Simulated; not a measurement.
Read the following structure.

```cif
data_structure
_symmetry_space_group_name_H-M 'P 1'
_symmetry_Int_Tables_number 1
_cell_length_a 6.6694
_cell_length_b 6.6694
_cell_length_c 6.6694
_cell_angle_alpha 90.000
_cell_angle_beta 90.000
_cell_angle_gamma 90.000
_cell_volume 296.66
loop_
_atom_site_label
_atom_site_type_symbol
_atom_site_fract_x
_atom_site_fract_y
_atom_site_fract_z
_atom_site_occupancy
Li1 Li 0.50000 0.00000 0.00000 1
Li2 Li 0.25000 0.75000 0.75000 1
Li3 Li 0.25000 0.25000 0.75000 1
Pb1 Pb 0.00000 0.00000 0.00000 1
Li4 Li 0.50000 0.50000 0.50000 1
Li5 Li 0.25000 0.25000 0.25000 1
Li6 Li 0.25000 0.75000 0.25000 1
Pb2 Pb 0.00000 0.50000 0.50000 1
Li7 Li 0.00000 0.00000 0.50000 1
Li8 Li 0.75000 0.75000 0.25000 1
Li9 Li 0.75000 0.25000 0.25000 1
Pb3 Pb 0.50000 0.00000 0.50000 1
Li10 Li 0.00000 0.50000 0.00000 1
Li11 Li 0.75000 0.25000 0.75000 1
Li12 Li 0.75000 0.75000 0.75000 1
Pb4 Pb 0.50000 0.50000 0.00000 1
```

Question: What does this file describe?

Answer: Chemical formula Li3Pb. It takes space group Fm-3m (No. 225) on a face-centred cubic lattice. It belongs to the family called D0₃ (BiF₃ or Fe₃Al type). Cell content 12 Li, 4 Pb; Z = 4. Each Pb has eight Li in a cubic arrangement at 2.89 Å. Li takes two kinds of site: 4b with eight Li in a cubic arrangement at 2.89 Å; 8c with four Li and four Pb in a cubic arrangement (2.89 Å to Li, 2.89 Å to Pb). The bonds build a three-dimensional framework.

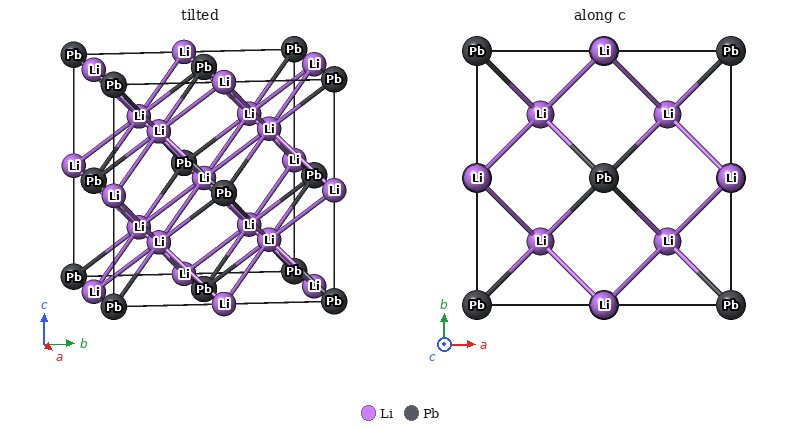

An orthographic ball-and-stick view of the structure, slightly off an axis and along the c axis. The parallelepiped is the conventional unit cell. Colours: lithium purple, lead dark grey.

The cell started as a structure as deposited in the Crystallography Open Database. Earlier steps of the study may have refined or changed the cell and positions. It went into a calculation with the program.

The PBEsol phonon run behind this needed 60 s on one thread of Arm Neoverse V2, with a peak memory of 0.88 GiB. Launch command: `dft run input.yaml --threads 1 --pin off --max-ram 3072MiB --backend cpu --events-out ev --progress --plain --runs-dir out`. The host was shared with other jobs. The program was a development build.
